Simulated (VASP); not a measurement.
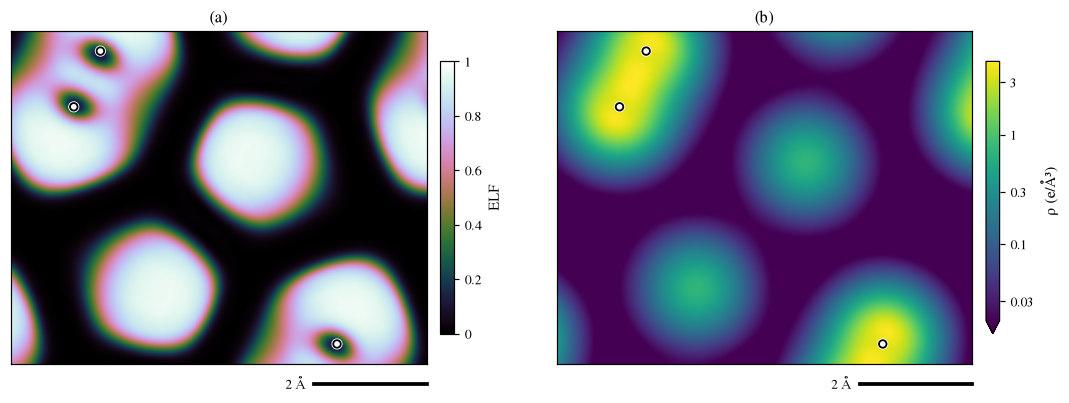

N. (a) ELF; (b) valence charge density (pseudo) on the (111) plane of the conventional cell. Circles mark the nuclei in the plane (N).

Space group P4₂/mnm; a cell that goes back to a database of computed crystals (as listed there, or changed since), not necessarily the ambient phase; not relaxed (largest force 1.7 eV/Å); computed pressure about 2 GPa in this cell.

Theory: Kohn-Sham DFT of a periodic cell, PBE with D3(BJ), VASP PAW PBE potentials, recommended in VASP 6.6.1.

```xyz
4
Lattice="4.0943 0.0000 0.0000 0.0000 4.0943 0.0000 0.0000 0.0000 5.3250" Properties=species:S:1:pos:R:3 pbc="T T T"
N     3.7048    3.7048    0.0000
N     2.4367    1.6577    2.6625
N     0.3895    0.3895    0.0000
N     1.6577    2.4367    2.6625
```

**What does the map show?**

- The section cuts through N sites.
- Atoms just off the plane (N, 0.8 Å away) can leave unmarked features too.
- N–N (1.10 Å): ρ at the midpoint is about 4.7 e/Å³; the ELF peaks at about 0.85 between the atoms (inside overlapping PAW spheres, so only a guide); a short, multiple covalent bond.
- Between the atoms the lowest density in this plane is 0.002 e/Å³.
- The ELF also peaks beside N, away from the bonds: lone-pair regions.

**Does the calculation give a band gap?**

It is gapped, with a Kohn–Sham gap of 6.9 eV on the k-point mesh, an upper bound to the gap of this method.

Time and hardware: the PBE+D3(BJ) single point behind this (4 atoms in its input) took 22 s on one MPI rank of Intel Xeon 6975P-C (Granite Rapids). Command: `mpirun -np 1 vasp_std > vasp.out`. The host was shared with other jobs.
